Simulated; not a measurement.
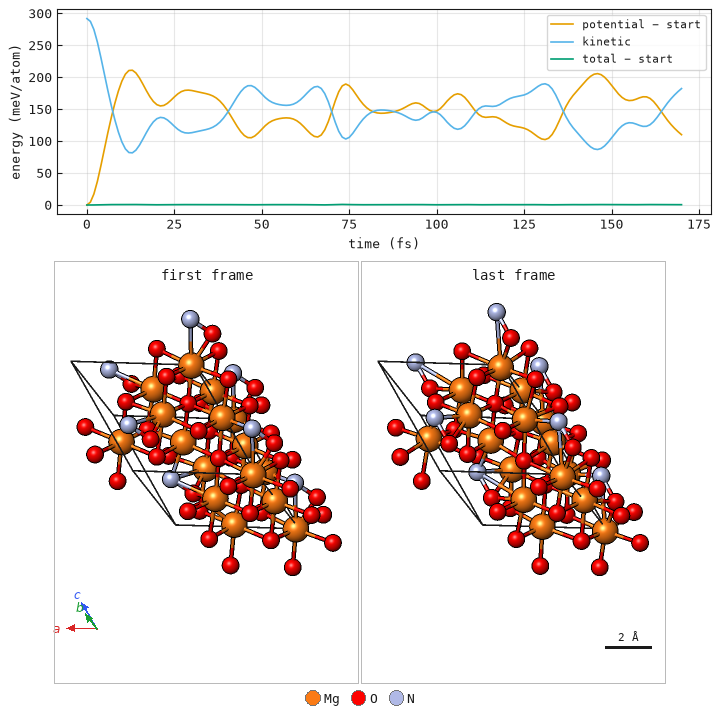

A Born-Oppenheimer molecular dynamics run of MgO with an interstitial N (17 atoms in the cell), 170 fs long. A ball-and-stick model of the reduced simulation cell, seen from a free direction. Bonds to atoms that aren't drawn are left out. Lengths and directions refer to the drawn axes.

The calculation used an electronic-structure code, DFT PBE-D3(BJ), scalar-relativistic, plane waves, PAW. Set-up: plane-wave cutoff 420 eV; k-point mesh 2 × 2 × 2; Fermi-Dirac smearing 0.05 eV; spin collinear; low-accuracy preset; constant energy (NVE); velocities drawn for 2400 K; time step 1 fs.

Q: Is this trajectory numerically sound?

A: The total energy stays between 0 and 0.9 meV per atom of its start. A straight-line fit has a slope that amounts to +0.058 meV per atom over 170 fs (under 0.1 % of the mean kinetic energy), and the ripple about it is 0.4 % of the kinetic energy's fluctuation. With a drift under 2 % and a ripple under 7 %, the integration is accurate. The mean temperature in the second half is 1161 K (standard deviation 210 K). The first frame carries almost no forces, so kinetic energy first flows into potential energy: the temperature drops from 2400 to 672 K within 13 fs, and without a thermostat its mean stays below the start. The potential energy in the second half lies on average 151 meV per atom above the first frame.

Limits of the set-up: the k-point mesh may be coarse for a cell with partly filled bands; the program's low-accuracy preset was used; the periodic images lie only 5.5 Å apart, so the values are limited by the cell's size.

Cost: 14 min on 1 thread of Intel(R) Xeon(R) 6975P-C (Granite Rapids) (shared host), peak memory 0.82 GiB.
